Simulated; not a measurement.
**Sn4HO8: geometry relaxation (part 4 of 4)**

The same run, continued: Sn4HO8 (slab, 13 atoms in the cell); DFT PBEsol, scalar-relativistic, plane waves, PAW, spin-polarised; cutoff 420 eV, 8×6×1 k-mesh, Gaussian smearing of 0.05 eV, collinear spins. The structure derives from a Materials Project entry. The input holds or restrains some coordinates. It belongs to a series of runs on one base structure; here: H put at a top O site.

Geometry of the input (Å; fractional positions):
```
3.2120  0.0000  0.0000
0.0000  4.7701  0.0000
0.0000  0.0000  28.0012
O  0.5000  0.1937  0.3036
Sn 0.0000  0.0000  0.3366
O  0.5000  0.8063  0.3696
O  0.0000  0.3063  0.3887
Sn 0.5000  0.5000  0.4217
O  0.0000  0.6937  0.4547
O  0.5000  0.1947  0.4742
Sn 0.0000  -0.0001  0.5070
O  0.5000  0.7961  0.5389
O  0.0000  0.2788  0.5625
Sn 0.5000  0.5126  0.5931
O  0.0000  0.6373  0.6306
H  0.0000  0.6373  0.6656
```

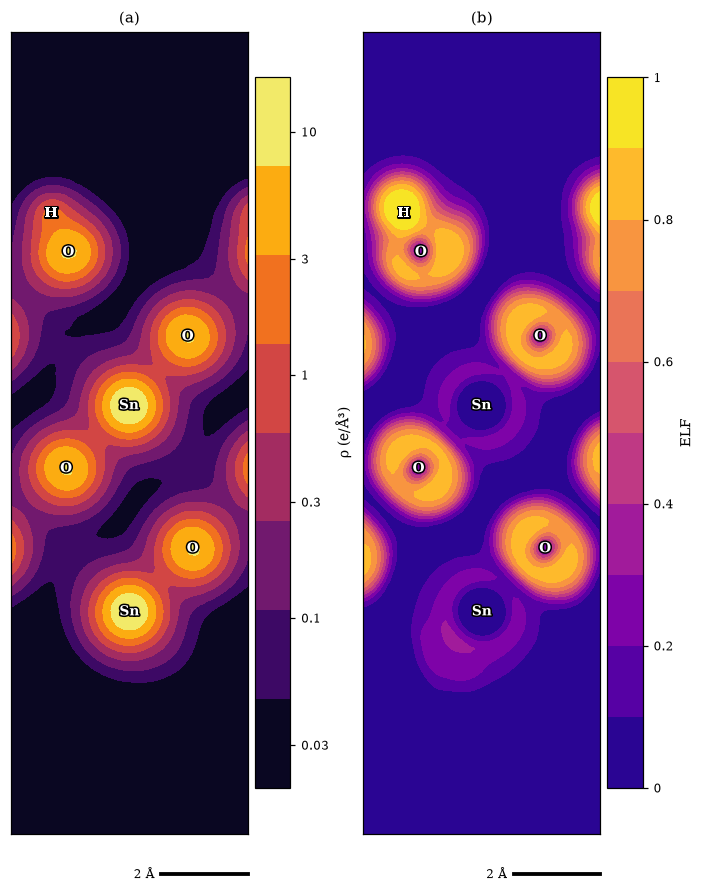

Fig. 1: (a) valence charge density (pseudo); (b) ELF on the (100) plane of the calculation cell, a cut from vacuum to vacuum. The section cuts through Sn, O and H sites. O–H (0.98 Å): ρ at the midpoint is about 3.6 e/Å³; the ELF climbs to about 1 towards the hydrogen (a covalent bond by its length). Sn–O (2.05 Å): ρ at the midpoint is about 0.68 e/Å³; the ELF is about 0.25 at the midpoint; no shared pair; the contact is polar. Sn–O (2.07 Å): ρ is about 0.64 e/Å³ halfway; the ELF is about 0.25 at the midpoint (a polar contact without a shared pair, in a metal). The density dies away to nearly zero in the vacuum.

Cost: the PBEsol relaxation behind this (13 atoms in its input) took 28 min of wall time on 2 threads of Intel Xeon at 2.5 GHz (Skylake/Cascade Lake), with a peak memory of 1.2 GiB. The command was `dft run input.yaml --threads 2 --pin off --max-ram 5120MiB --backend cpu --events-out ev --progress --plain --runs-dir out`. The host was shared, and the program was a development build.
